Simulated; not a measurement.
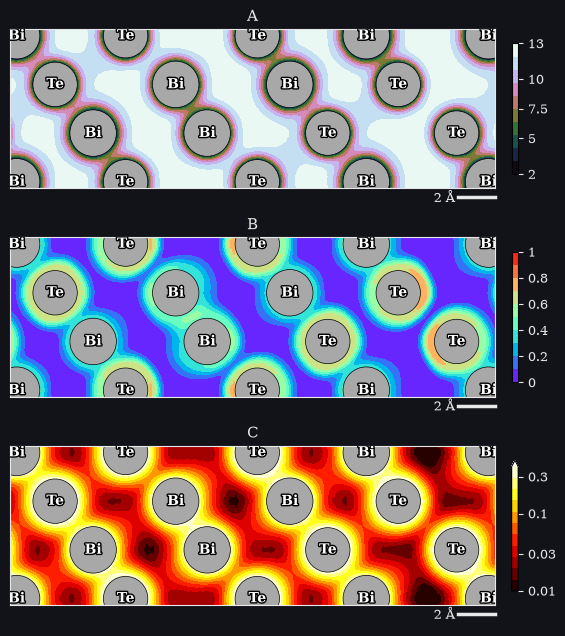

BiTe: 3 fields on the (110) plane of the conventional cell, with unlabelled colour scales. Grey discs cover the atomic cores.

Space group P-3m1.

All numbers below come from DFT PBE, scalar-relativistic, plane waves, PAW.

Which field does each panel show? The fields are: electron localisation function, electrostatic potential energy of an electron and valence pseudo-density.

Panel A: electrostatic potential energy of an electron (low next to the atoms, rising into the space between them). Panel B: electron localisation function. Panel C: valence pseudo-density. From the grid: Bi–Bi (3.08 Å): the density is about 0.29 e/Å³ at the midpoint; the ELF reaches about 0.55 near the midpoint. Bi–Te (3.09 Å): ρ at the midpoint is about 0.28 e/Å³; the ELF peaks at about 0.65 in the valence shell of Te, 1.3 Å from its nucleus, and drops to about 0.35 between the two atoms.

The PBE cell relaxation behind this (12 atoms in its input) needed 3.2 min on 2 threads of Arm Neoverse V2, with a peak memory of 1.6 GiB. The host was shared with other jobs. The program was a development build.
